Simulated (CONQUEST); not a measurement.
## A series of single points on SrCl$_{2}$

System: SrCl$_{2}$ (Fm-3m, 6 atoms in the cell).
Method: Kohn-Sham DFT of a periodic cell, PBEsol, PseudoDojo NC PBEsol, no spin polarisation (CONQUEST 1.3).

The 7 runs differ only in the geometry, by an even scaling of the cell at fixed fractional positions. The structure derives from an entry of the Crystallography Open Database.

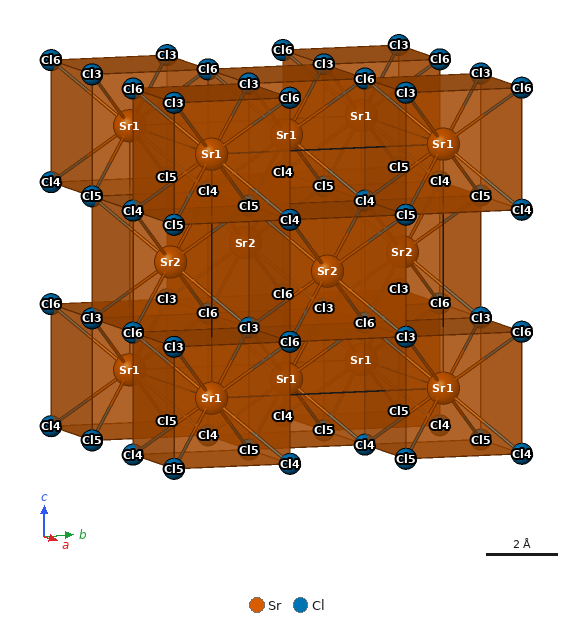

Figure 1. The structure of run 4 (polyhedral view of the cell 2 times as large as that of the calculation, set on its symmetry axes, seen slightly off an axis; polyhedra are completed across the faces of the cell; atoms are numbered from 1 in the order of the input). An atom can appear more than once, as a periodic image.

**Input of run 4**
```
IO.Title SrCl2
IO.Coordinates coords.dat
IO.FractionalAtomicCoords T
IO.Iprint 2
IO.Iprint_init 1
General.NumberOfSpecies 2
General.PseudopotentialType hamann
AtomMove.TypeOfRun static
AtomMove.FullStress T
Grid.PointsAlongX 48
Grid.PointsAlongY 48
Grid.PointsAlongZ 72
DM.SolutionMethod diagon
Diag.MPMesh T
Diag.GammaCentred T
Diag.MPMeshX 6
Diag.MPMeshY 6
Diag.MPMeshZ 4
Diag.kT 0.00183747
minE.SCTolerance 1e-6
SC.MaxIters 100
IO.AtomChargeOutput T
%block ChemicalSpeciesLabel
1 87.620 Sr
2 35.450 Cl
%endblock
```

Command:
```bash
OMP_NUM_THREADS=1 Conquest
```

Lattice vectors (Å) and fractional positions of run 4:
```
   4.933272    0.000000    0.000000
   0.000000    4.933272    0.000000
   0.000000    0.000000    6.976700
Sr  0.000000  0.000000  0.000000
Sr  0.500000  0.500000  0.500000
Cl  0.000000  0.500000  0.250000
Cl  0.500000  0.000000  0.750000
Cl  0.000000  0.500000  0.750000
Cl  0.500000  0.000000  0.250000
```

Run 5 has the same physical settings and fractional positions; its lattice vectors (Å) are:
```
   4.965944    0.000000    0.000000
   0.000000    4.965944    0.000000
   0.000000    0.000000    7.022905
```

**Results, with one run withheld**

```csv
run,volume per atom (Å³),"free energy per atom, from the lowest run given (meV)",pressure (GPa),gap on the mesh (eV)
1,26.601,6.58,1.91,5.26
2,27.167,1.57,0.84,5.28
3,27.733,0.00,−0.04,5.29
4,28.299,1.24,−0.72,5.25
5,28.865,?,?,?
6,29.431,10.37,−1.95,5.10
7,29.997,18.50,−2.63,5.03
```

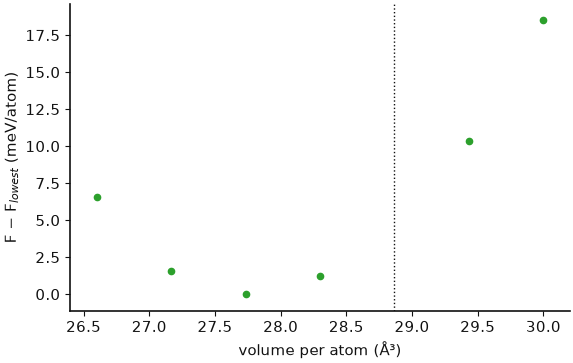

Figure 2. Free energy per atom of the runs given; the dotted line marks run 5.

Estimate the energy of run 5 from the others.

A cubic polynomial in V^(−2/3) (the Birch–Murnaghan form), fitted to the 6 runs given, misses them by at most 0.16 meV per atom. With x = V^(−2/3) − 0.10803 Å⁻², it reads F = 0.58003 − 1225.8 x + 6.2874e+05 x² + 5.9161e+05 x³ (meV per atom). At run 5 it gives 4.67 meV per atom, and the run itself gives 4.84. The slope of the fit gives a pressure −dF/dV of −1.35 GPa there, and the run prints −1.30 GPa. The fit has its minimum at 27.787 Å³ per atom, where V d²F/dV² gives 38.4 GPa: the bulk modulus at this level, since symmetry fixes the shape and the positions. The gap on the mesh lies between 5.03 eV (run 7) and 5.29 eV (run 3); run 5 has 5.18 eV. These are gaps of this functional on this mesh, which can miss the band edges; they aren't the measured gap.

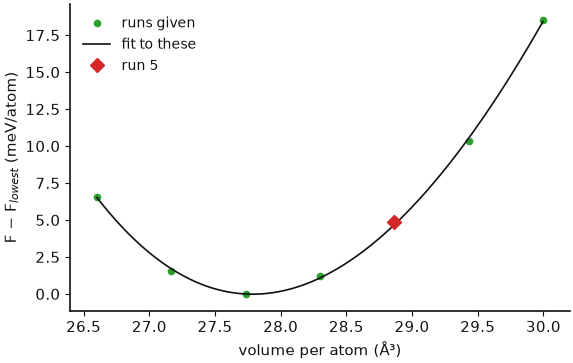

Figure 3. The fit and the withheld run.

**Some lines of the output (run 5)**
```
[...]
      Using Fermi-Dirac smearing
          DFT Total Energy                 :      -134.344046726140760 Ha
          DFT Total Energy                 :      -134.354486526906271 Ha
          DFT Total Energy                 :      -134.354602460175727 Ha
          DFT Total Energy                 :      -134.354629790675290 Ha
          DFT Total Energy                 :      -134.354630063576508 Ha
          DFT Total Energy                 :      -134.354630227335235 Ha
      |* DFT total energy        =      -134.354630227335235 Ha
    force: Average pressure:     -1.30285055 GPa
```

Notes: With a small basis of atomic orbitals these values can differ much from converged plane-wave results.

Cost: 7 timed runs behind this (PBEsol equation of state) needed 2 to 2.6 min of wall time each (median 2.3 min), on one thread of AMD EPYC 7R43 (Zen 3). The hosts were shared with other jobs.
